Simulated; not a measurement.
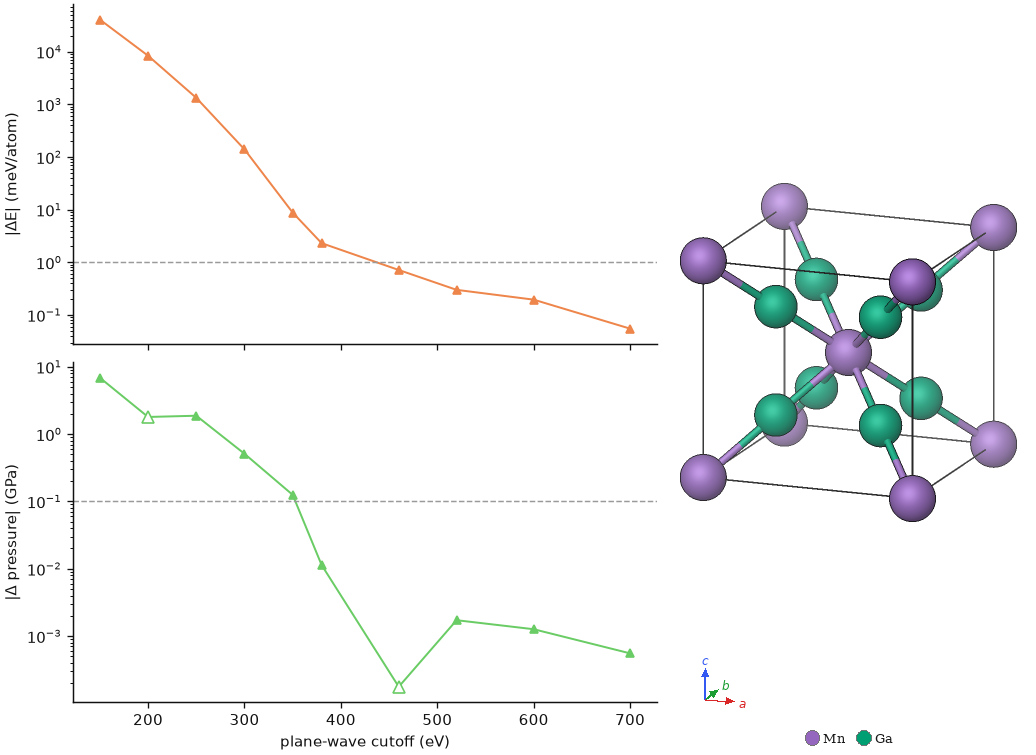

Beside the plot: the structure in its conventional cell.

Convergence test: the plane-wave cutoff (density cutoff scaled with it) is varied and all else is held.
MnGa₄ (Im-3m, 5 atoms in the cell); DFT PBEsol, scalar-relativistic, plane waves, PAW; 10×10×10 k-mesh, Gaussian smearing of 0.1 eV, collinear spins.
ΔE is the free energy less its value at the largest setting, 850 eV.
Dashed lines or grey bands mark the tolerance: 1 meV/atom and 0.1 GPa.
On logarithmic panels, open markers lie below the reference value and filled ones above.
The pressure holds the program's Pulay correction for the finite basis; without it, low cutoffs would be much further off.
Values: 150 eV, 200 eV, 250 eV, 300 eV, 350 eV, 380 eV, 460 eV, 520 eV, 600 eV, 700 eV and 850 eV.

**What is enough for the free energy to 1 meV/atom?**

The free energy is within 1 meV/atom of the largest setting's value from 460 eV on. It is off by 41000 meV/atom at 150 eV, 140 meV/atom at 300 eV and 2.3 meV/atom at 380 eV (always above it). The smaller bases give higher energies, which fall towards the limit as the basis grows.

**And the pressure, to 0.1 GPa?**

The pressure is within 0.1 GPa of the largest setting's value from 380 eV on. It is off by 6.9 GPa at 150 eV, 1.9 GPa at 250 eV and 0.13 GPa at 350 eV.

Time and hardware: 11 timed runs behind this (PBEsol single point; inputs of 5 atoms) needed 7.9 to 62 s of wall time each (median 22 s), on one thread of Intel Xeon Platinum 8488C (Sapphire Rapids). Launch command: `dft run input.yaml --threads 1 --pin off --max-ram 2560MiB --backend cpu --events-out ev --progress --plain --runs-dir out`. The hosts were shared with other jobs. The program was a development build.
